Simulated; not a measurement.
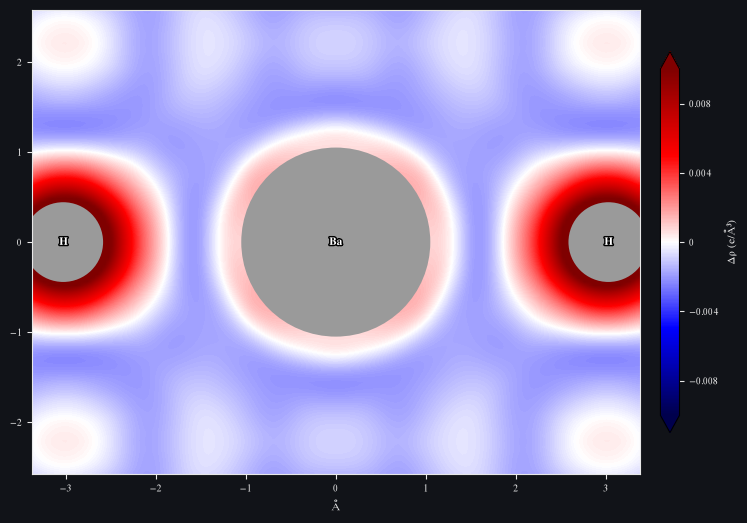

BaH$_{2}$: difference of two self-consistent densities at the same geometry, ρ(r2SCAN) − ρ(PBE), on the (11̄0) plane of the conventional cell. Grey discs cover the cores, where the PAW densities can't be compared. Cores are masked to 1.0 Å (Ba) and 0.4 Å (H).

Space group P6_3/mmc. The cell comes from a database of computed structures, not from a measurement.

Both runs: unnamed code, scalar-relativistic, plane waves and PAW, same cutoff, k-points and PAW files (made with PBE).

```
Ba H
1.0
     4.46203    0.00000    0.00000
    -2.23101    3.86423    0.00000
     0.00000    0.00000    6.05529
Ba H
2 4
Direct
  0.66667 0.33333 0.75000
  0.33333 0.66667 0.25000
  0.33333 0.66667 0.75000
  0.66667 0.33333 0.25000
  0.00000 0.00000 0.50000
  0.00000 0.00000 0.00000
```

> What differs between the two levels of theory?

Against PBE, and outside the masked cores, the largest gain lies at the edge of the masked core of H, and the largest loss, 0.002 e/Å³, lies 1.3 Å from a hydrogen nucleus and 1.6 Å from a barium one. Bader charges are Ba +1.36 and H −0.68 e with PBE and Ba +1.42 and H −0.71 e with r2SCAN. At this volume the pressure is −1 GPa with PBE and −1 GPa with r2SCAN. The gap on the mesh is 1.78 eV with PBE and 2.26 eV with r2SCAN.

Time and hardware: of two timed runs behind this (inputs of 6 atoms), the shorter took 17 s of wall time and the longer 18 s, on 2 threads of Arm Neoverse V1. Launch command: `dft run input.yaml --threads 2 --pin off --max-ram 4096MiB --backend cpu --events-out ev --progress --plain --runs-dir out`. The hosts were shared with other jobs. The program was a development build.
